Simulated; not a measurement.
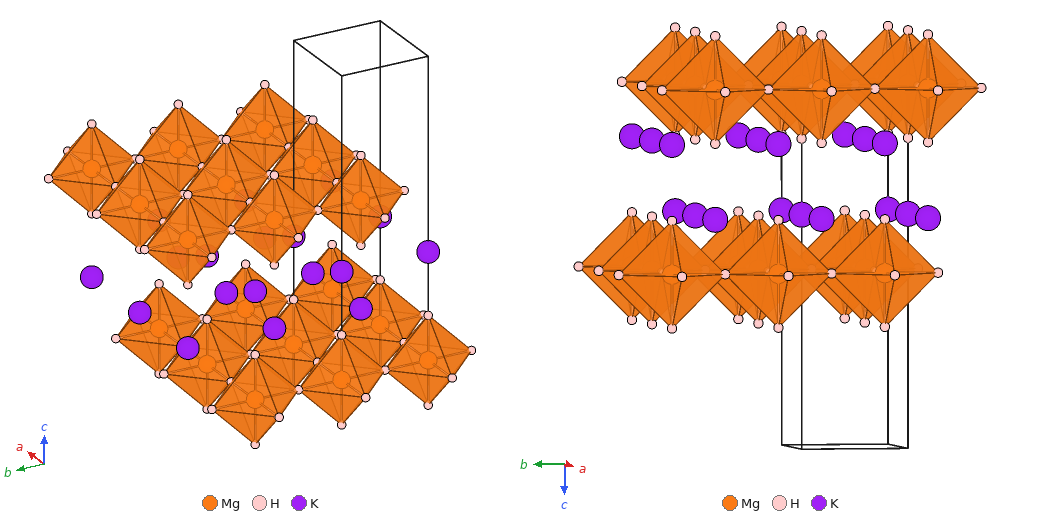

Polyhedra are drawn about Mg (bonds: H–Mg below 2.3 Å); other atoms are plain spheres. Two views of the same piece.

The compound is K₂MgH₄ (space group I4/mmm, No. 139), taken as the geometry relaxed with DFT, PAW plane waves, pbe.

### What figure surrounds each Mg atom, and what does it share with the other drawn polyhedra?

Mg: MgH6 octahedron, sharing corners with four neighbours.

### How do these polyhedra hang together as a whole?

They form layers of corner-sharing octahedra parallel to (001). Their corner atoms also have K as close neighbours (those links are not drawn).

### How far apart are the centres of linked polyhedra?

Centre to centre across a shared corner: 4.04 Å.

Timing: the run behind this (7 atoms in its input) took 28 s (wall time) on 2 threads of Arm Neoverse V2. The host was shared, so the time is rough. The program was a development build.
